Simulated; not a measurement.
## Electronic structure of Al15GaO24 (cell with a defect) in real space

Input

```
crystal:
  lattice:
    - [0.0, 5.5123800749, 4.3382851433]
    - [-4.7738611801, -2.7561900374, 4.3382851433]
    - [4.7738611801, -2.7561900374, 4.3382851433]
  atoms:
    - { symbol: Ga, position: [0.1479209716, 0.1479209716, 0.1479209716] }
    - { symbol: Al, position: [0.1479209716, 0.6479209716, 0.6479209716] }
    - { symbol: Al, position: [0.6479209716, 0.6479209716, 0.1479209716] }
    - { symbol: Al, position: [0.6479209716, 0.1479209716, 0.6479209716] }
    - { symbol: Al, position: [0.3520790284, 0.3520790284, 0.3520790284] }
    - { symbol: Al, position: [0.3520790284, 0.8520790284, 0.8520790284] }
    - { symbol: Al, position: [0.8520790284, 0.8520790284, 0.3520790284] }
    - { symbol: Al, position: [0.8520790284, 0.3520790284, 0.8520790284] }
    - { symbol: Al, position: [0.6479209716, 0.6479209716, 0.6479209716] }
    - { symbol: Al, position: [0.6479209716, 0.1479209716, 0.1479209716] }
    - { symbol: Al, position: [0.1479209716, 0.1479209716, 0.6479209716] }
    - { symbol: Al, position: [0.1479209716, 0.6479209716, 0.1479209716] }
    - { symbol: Al, position: [0.8520790284, 0.8520790284, 0.8520790284] }
    - { symbol: Al, position: [0.8520790284, 0.3520790284, 0.3520790284] }
    - { symbol: Al, position: [0.3520790284, 0.3520790284, 0.8520790284] }
    - { symbol: Al, position: [0.3520790284, 0.8520790284, 0.3520790284] }
    - { symbol: O, position: [0.75, 0.4029299274, 0.5970700726] }
    - { symbol: O, position: [0.75, 0.9029299274, 0.0970700726] }
    - { symbol: O, position: [0.25, 0.9029299274, 0.5970700726] }
    - { symbol: O, position: [0.25, 0.4029299274, 0.0970700726] }
    - { symbol: O, position: [0.5970700726, 0.4029299274, 0.25] }
    - { symbol: O, position: [0.5970700726, 0.9029299274, 0.75] }
    - { symbol: O, position: [0.0970700726, 0.9029299274, 0.25] }
    - { symbol: O, position: [0.0970700726, 0.4029299274, 0.75] }
    - { symbol: O, position: [0.4029299274, 0.5970700726, 0.75] }
    - { symbol: O, position: [0.4029299274, 0.0970700726, 0.25] }
    - { symbol: O, position: [0.9029299274, 0.0970700726, 0.75] }
    - { symbol: O, position: [0.9029299274, 0.5970700726, 0.25] }
    - { symbol: O, position: [0.5970700726, 0.75, 0.4029299274] }
    - { symbol: O, position: [0.5970700726, 0.25, 0.9029299274] }
    - { symbol: O, position: [0.0970700726, 0.25, 0.4029299274] }
    - { symbol: O, position: [0.0970700726, 0.75, 0.9029299274] }
    - { symbol: O, position: [0.4029299274, 0.25, 0.5970700726] }
    - { symbol: O, position: [0.4029299274, 0.75, 0.0970700726] }
    - { symbol: O, position: [0.9029299274, 0.75, 0.5970700726] }
    - { symbol: O, position: [0.9029299274, 0.25, 0.0970700726] }
    - { symbol: O, position: [0.25, 0.5970700726, 0.4029299274] }
    - { symbol: O, position: [0.25, 0.0970700726, 0.9029299274] }
    - { symbol: O, position: [0.75, 0.0970700726, 0.4029299274] }
    - { symbol: O, position: [0.75, 0.5970700726, 0.9029299274] }
  host:
    lattice:
      - [2.3869305901, 1.3780950187, 4.3382851433]
      - [-2.3869305901, 1.3780950187, 4.3382851433]
      - [0.0, -2.7561900374, 4.3382851433]
    atoms:
      - { symbol: Al, position: [0.1479209716, 0.1479209716, 0.1479209716] }
      - { symbol: Al, position: [0.3520790284, 0.3520790284, 0.3520790284] }
      - { symbol: Al, position: [0.6479209716, 0.6479209716, 0.6479209716] }
      - { symbol: Al, position: [0.8520790284, 0.8520790284, 0.8520790284] }
      - { symbol: O, position: [0.9441401452, 0.5558598548, 0.25] }
      - { symbol: O, position: [0.4441401452, 0.75, 0.0558598548] }
      - { symbol: O, position: [0.5558598548, 0.25, 0.9441401452] }
      - { symbol: O, position: [0.25, 0.9441401452, 0.5558598548] }
      - { symbol: O, position: [0.75, 0.0558598548, 0.4441401452] }
      - { symbol: O, position: [0.0558598548, 0.4441401452, 0.75] }
basis:
  ecutwfc: 420
  xc_grid: 2
kpoints:
  mp_grid: { grid: [2, 2, 2], shift: [0.5, 0.5, 0.5] }
hamiltonian:
  xc: pbesol
scf:
  occupations: { method: gaussian, width: 0.01 }
output:
  forces: true
  stress: false
  eigenvalues: true
  charged_corrections:
    defect_position: [0.14792097, 0.14792097, 0.14792097]
    epsilon: [[9.717, 0.0, 0.0], [0.0, 9.717, 0.0], [0.0, 0.0, 11.8055]]
  write_density: true
  write_potential: true
  elf: true
  volumetric_format: npy
relax:
  adjacent_minimum: "off"
  f_tol: 0.025
  max_steps: 45
```

Run with:

```sh
dft run input.yaml --threads 4 --pin off --max-ram 10240MiB --backend cpu --events-out ev --progress --plain --runs-dir out
```

The fields are those of the run's last geometry, not of the input's.

All numbers below come from DFT PBEsol, scalar-relativistic, plane waves, PAW.

The density is the valence pseudo-density of a PAW calculation; it isn't the true density close to the nuclei.

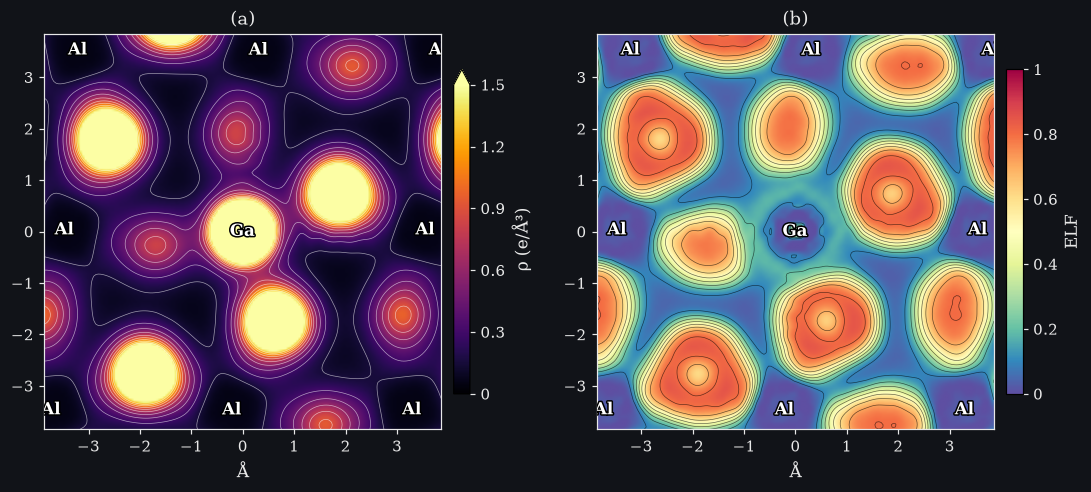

Figure 1. (a) valence charge density (pseudo); (b) electron localisation function on the (010) plane of the calculation cell.

Question: Describe what can be read from this map.

Answer:
- The section cuts through Ga and Al sites.
- Atoms just off the plane (O, 0.3 Å away) can leave unmarked features too.
- Between the atoms the lowest density in this plane is 0.07 e/Å³.

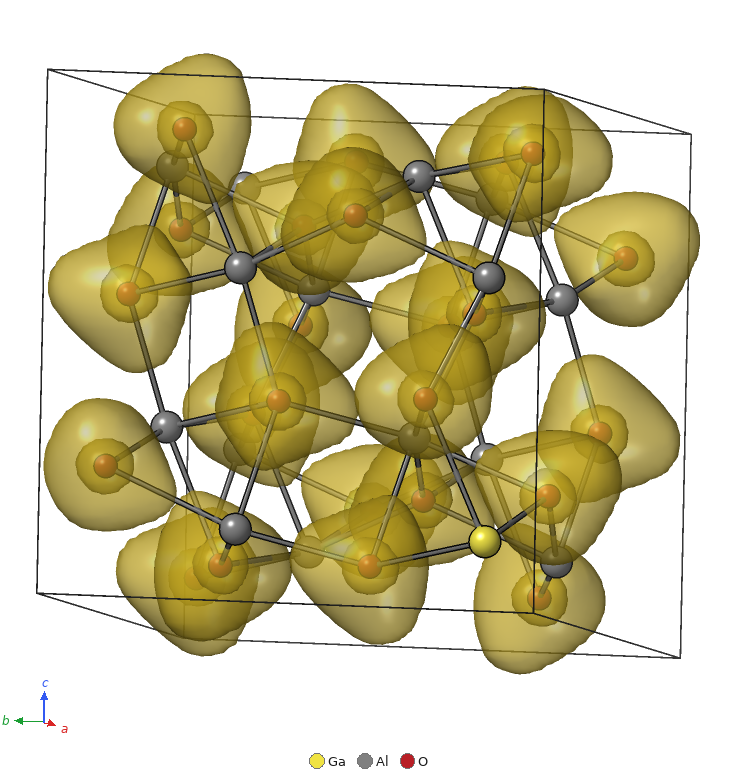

Figure 2. Isosurface of the electron localisation function at 0.7 (yellow), seen at an oblique angle. Core shells and regions of very low density are left out. Sticks mark near contacts.

Question: Describe the localisation domains.

Answer: At this value the surface marks out 24 regions on O in which the atom's valence shell and bonds are merged, counted in one cell of 40 atoms. Any copies at cell faces, edges or corners count once. Profiles from the grid: Al–O (1.85 Å): the ELF peaks at about 0.85 in the valence shell of O, 0.7 Å from its nucleus, and is about 0.80 at the midpoint. Ga–O (1.90 Å): the ELF peaks at about 0.80 in the valence shell of O, 0.6 Å from its nucleus, and is about 0.35 at the midpoint.

Question: Metal or insulator at this level of theory?

Answer: It is gapped, with a Kohn–Sham gap of 6.7 eV at the computed k-points (the band edges may lie off the mesh, which would make the gap smaller).

Run time: the PBEsol relaxation behind this (40 atoms in its input) needed 25 s of wall time on 4 threads of Arm Neoverse V2, with a peak memory of 0.76 GiB. The machine was shared with other jobs. The program was a development build.
